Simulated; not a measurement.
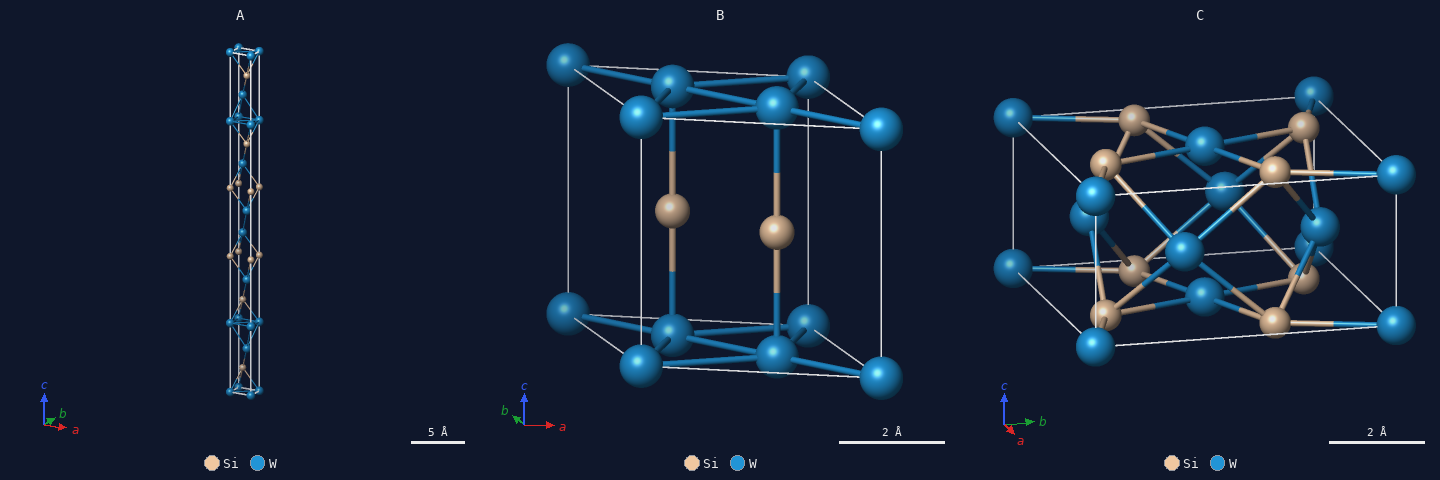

Three structures of Si2W3, each relaxed to rest (conventional cells in solid outline, small ones repeated, each panel with its own scale). Method: DFT PBE, scalar-relativistic, plane waves, PAW, without spin polarisation.

Name the structure in each panel.

Answer. A: 15 atoms a cell on a rhombohedral (trigonal R) lattice, R-3m; B: 5 atoms a cell on a primitive hexagonal lattice, P6/mmm; C: 10 atoms a cell on a primitive tetragonal lattice, P4/mbm.

Rank them by energy, lowest first.

Answer. C, then A (+212 meV/atom) and B (+1146 meV/atom), energies at zero smearing.

Collect the results in a table.

Answer.
| panel | structure | E − E(lowest) (meV/atom) | volume (Å³/atom) | gap (eV) |
| --- | --- | --- | --- | --- |
| C | P4/mbm | 0 | 14.6 | metal |
| A | R-3m | 212 | 15.1 | metal |
| B | P6/mmm | 1146 | 19.0 | metal |

Some of these may be structure types tried for this composition rather than known phases, and the most stable form need not be among them. Gaps are taken on the k-mesh, the band path or extra points of each run.

Wall time of the runs: PBE cell relaxation (2 runs, 5 atoms), 78 s to 6.4 min each; PBE single point (10 atoms), 5.1 min. They ran on one thread of Arm Neoverse V2 or Intel Xeon Platinum 8259CL (Skylake/Cascade Lake). The times give a sense of scale, and aren't a controlled comparison. The hosts were shared, so the times are rough. The program was a development build.
